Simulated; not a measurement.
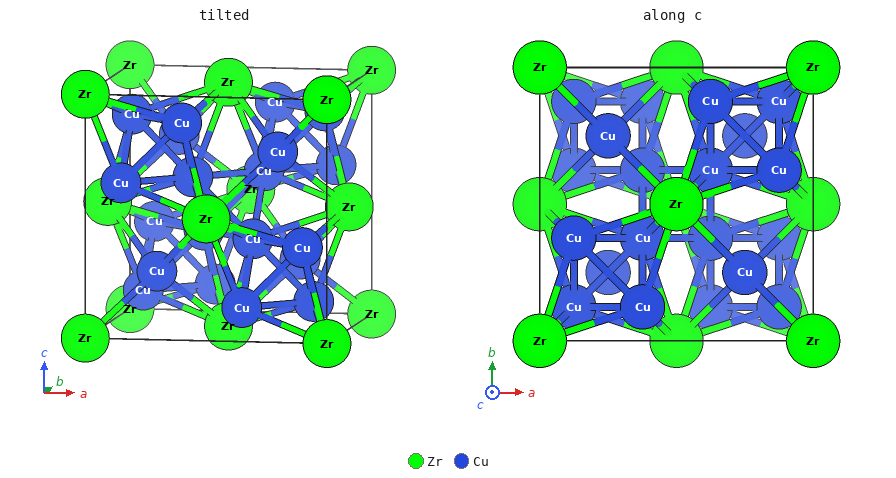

An orthographic ball-and-stick view of the structure, slightly off an axis and along the c axis. One conventional unit cell is framed, with atoms on its boundary repeated. Cell: a = 6.79 Å, b = 6.79 Å, c = 6.79 Å, α = 90.00°, β = 90.00°, γ = 90.00°.

Origin of the cell: a structure as deposited in the Crystallography Open Database. Earlier steps of the study, as a rule a relaxation of our own, may have changed the cell and positions, so they can lie some per cent off the listed ones. It was run through an electronic-structure code as a DFT input.

Q: What can be read from this drawing?

A: Formula: ZrCu₅. It takes space group F-43m (No. 216) on a face-centred cubic lattice. The cell comprises 4 formula units: 4 Zr, 20 Cu. The neighbours of Zr are 16 Cu at about 2.8 to 2.9 Å. Some metal-metal contacts may not be counted. The bonds build a three-dimensional framework.

Level of theory: DFT PBEsol, scalar-relativistic, plane waves, PAW. Settings were wavefunction cutoff 420 eV, k-points about 0.16 Å⁻¹ apart, Gaussian smearing of 0.1 eV, no spin polarisation.

Q: What is the electronic character?

A: No gap: in this calculation bands cross the Fermi level.

Q: State the Bader charges by element.

A: Zr +1.52 e; Cu -0.33 to -0.20 e.

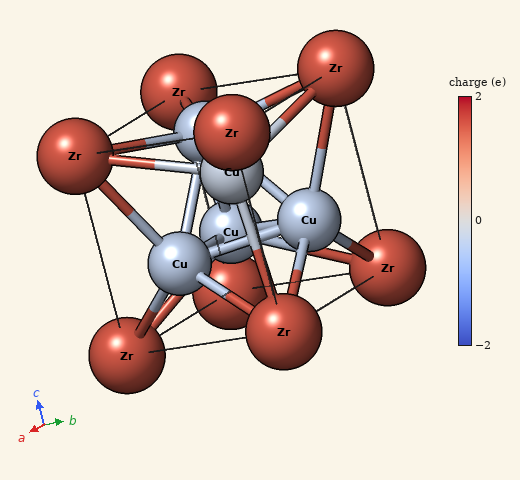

The atoms coloured by those charges. The run's cell of 6 atoms is drawn, so axes and origin can differ from the first picture.

Q: Is this an equilibrium geometry for the method given?

A: Yes. The largest force is 0.01 eV/Å. The pressure is 0.0 GPa, close to zero.

A run of the PBEsol single point behind this (6 atoms in its input) took 2.6 min of wall time on one thread of Arm Neoverse V2, with a peak memory of 0.63 GiB. The command was `dft run input.yaml --threads 1 --pin off --max-ram 2560MiB --backend cpu --events-out ev --progress --plain --runs-dir out`. The host was shared, so the time is rough. The program was a development build.
